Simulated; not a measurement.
System: LiPH2O4.

Input file:

```
crystal:
  lattice:
    - [6.393773, 0.0, 0.0]
    - [0.0, 7.701952, 0.0]
    - [0.0, 0.0, 6.926108]
  atoms:
    - { symbol: Li, position: [0.013081, 0.272805, 0.504545] }
    - { symbol: Li, position: [0.513081, 0.227195, 0.504545] }
    - { symbol: Li, position: [0.486919, 0.772805, 0.004545] }
    - { symbol: Li, position: [0.986919, 0.727195, 0.004545] }
    - { symbol: H, position: [0.037671, 0.859975, 0.391021] }
    - { symbol: H, position: [0.962329, 0.140025, 0.891021] }
    - { symbol: H, position: [0.462329, 0.359975, 0.891021] }
    - { symbol: H, position: [0.537671, 0.640025, 0.391021] }
    - { symbol: H, position: [0.988416, 0.387673, 0.064586] }
    - { symbol: H, position: [0.011584, 0.612327, 0.564586] }
    - { symbol: H, position: [0.488416, 0.112327, 0.064586] }
    - { symbol: H, position: [0.511584, 0.887673, 0.564586] }
    - { symbol: P, position: [0.19867, 0.928935, 0.678138] }
    - { symbol: P, position: [0.80133, 0.071065, 0.178138] }
    - { symbol: P, position: [0.30133, 0.428935, 0.178138] }
    - { symbol: P, position: [0.69867, 0.571065, 0.678138] }
    - { symbol: O, position: [0.727272, 0.684385, 0.854386] }
    - { symbol: O, position: [0.076856, 0.491767, 0.099059] }
    - { symbol: O, position: [0.931267, 0.907403, 0.200929] }
    - { symbol: O, position: [0.068733, 0.092597, 0.700929] }
    - { symbol: O, position: [0.923144, 0.508233, 0.599059] }
    - { symbol: O, position: [0.568733, 0.407403, 0.700929] }
    - { symbol: O, position: [0.576856, 0.008233, 0.099059] }
    - { symbol: O, position: [0.423144, 0.991767, 0.599059] }
    - { symbol: O, position: [0.605886, 0.693807, 0.512906] }
    - { symbol: O, position: [0.394114, 0.306193, 0.012906] }
    - { symbol: O, position: [0.894114, 0.193807, 0.012906] }
    - { symbol: O, position: [0.105886, 0.806193, 0.512906] }
    - { symbol: O, position: [0.772728, 0.184385, 0.354386] }
    - { symbol: O, position: [0.272728, 0.315615, 0.354386] }
    - { symbol: O, position: [0.431267, 0.592597, 0.200929] }
    - { symbol: O, position: [0.227272, 0.815615, 0.854386] }
kpoints:
  mp_grid: { grid: [3, 3, 3] }
scf:
  occupations: { method: fermi_dirac, width: 0.02 }
hamiltonian:
  xc: pbe
  pseudopotentials: { kind: paw }
output:
  forces: true
  stress: true
  populations: true
  efg:
    quadrupole_moments_barn: { Li: -0.0401, H: 0.00285783, O: -0.02558 }
    contact_densities: true
  write_density: true
  write_potential: true
  elf: true
  volumetric_format: npy
```

Command:

```sh
dft run input.yaml --threads 1 --pin off --max-ram 2560MiB --backend cpu --events-out ev --progress --plain --runs-dir out
```

Below, planes, directions and counts refer to the conventional cell (a = 6.39 Å, b = 7.70 Å, c = 6.93 Å, α = 90.00°, β = 90.00°, γ = 90.00°).

Space group Pna2₁; a cell that goes back to a database of computed crystals (as listed there, or changed since), not necessarily the ambient phase.

These are results of DFT, PBE, plane-wave PAW, default files, scalar-relativistic, not measurements.

**What will maps of the valence pseudo-density and electron localisation function show?**

P–O (1.60 Å): the density is about 1.6 e/Å³ at the midpoint; the ELF peaks at about 0.85 between the atoms (a polar covalent bond).

**Metal or insulator at this level of theory?**

It is gapped, with a Kohn–Sham gap of 5.6 eV at the computed k-points (the band edges may lie off the mesh, which would make the gap smaller).

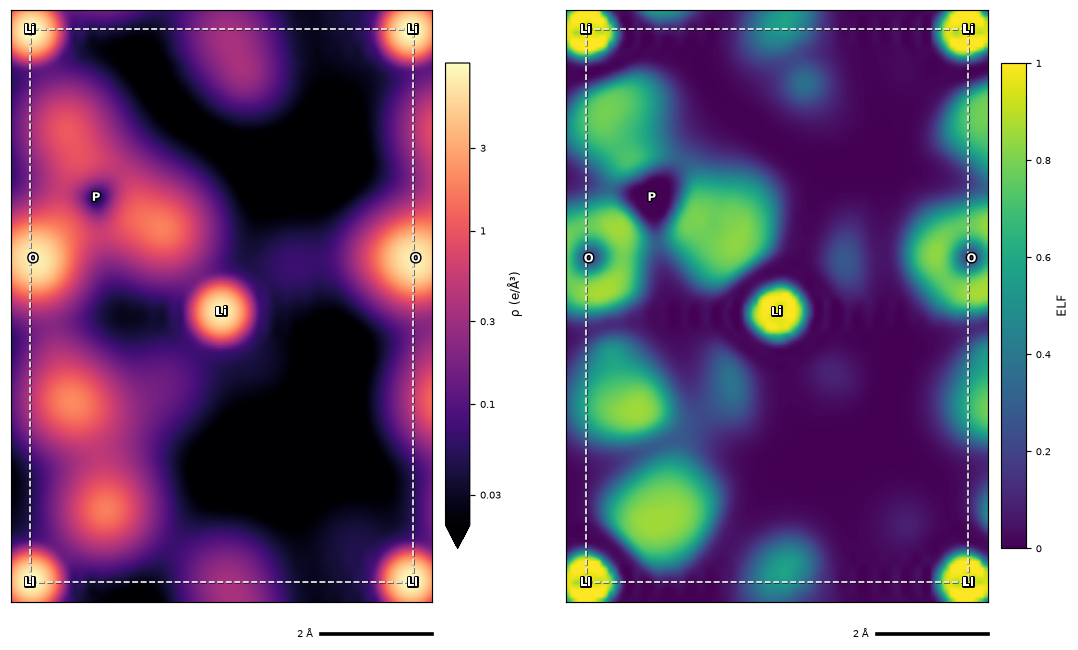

Computed valence pseudo-density and electron localisation function on the (110) plane of the conventional cell, in this order. Atoms just off the plane (H, 0.4 Å away, P, 0.8 Å away and O, 0.6 Å away) can leave unmarked features too.

In a PAW calculation such maps are meaningful between the atoms, not at the nuclei.

The run behind this (32 atoms in its input) took 55 s (wall time) on one thread of Arm Neoverse V1. The host was shared with other jobs. The program was a development build.
